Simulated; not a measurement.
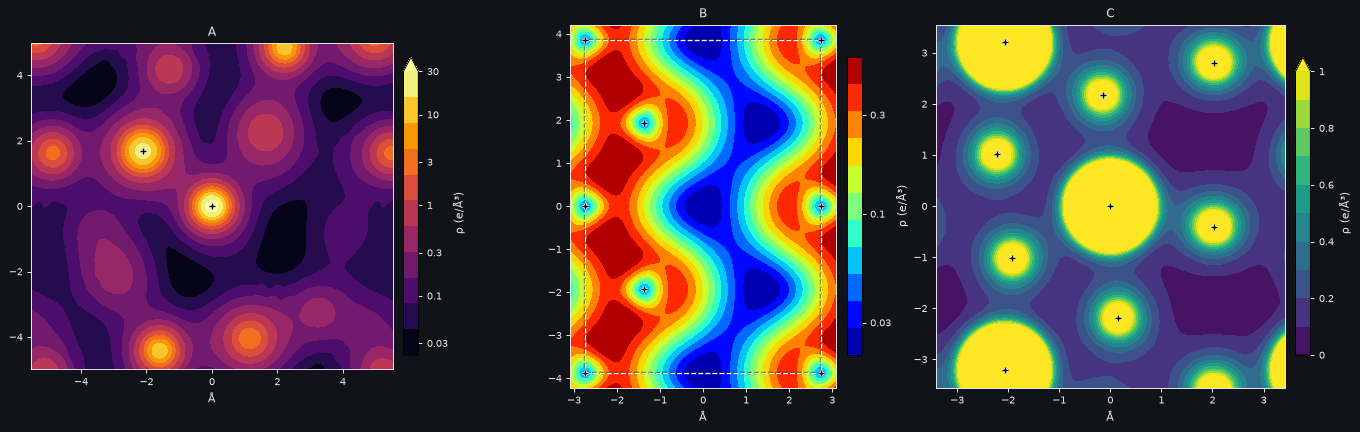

The valence charge density (pseudo) of 3 systems, each on a plane through atoms (crosses mark nuclei in the plane).

Level of theory: DFT PBE, scalar-relativistic, plane waves, PAW.

System 1: ZnSb, the (111) plane of the conventional cell. Space group Pbca.

System 2: Si, the (011) plane of the conventional cell. Space group Fd-3m.

System 3: LuH₃, the (010) plane of the conventional cell. Space group P-3c1; a cell that goes back to a database of computed crystals (as listed there, or changed since), not necessarily the ambient phase.

### Which map belongs to which system?

Panel A is system 1, ZnSb: the plane holds Zn and Sb. Zn–Sb (2.70 Å): the density is about 0.36 e/Å³ at the midpoint. Panel B is system 2, Si: the plane holds Si. Si–Si (2.37 Å): the density is about 0.56 e/Å³ at the midpoint. Panel C is system 3, LuH₃: the plane holds Lu and H. Lu–H (2.07 Å): ρ at the midpoint is about 0.53 e/Å³.

Run times: 3 timed runs behind this (PBE cell relaxation; inputs of 2 to 24 atoms) took 1.9 s to 3 min of wall time each, on 2 to 8 threads of various AMD EPYC, Arm Neoverse and Intel Xeon processors. The hosts were shared, and the program was a development build.
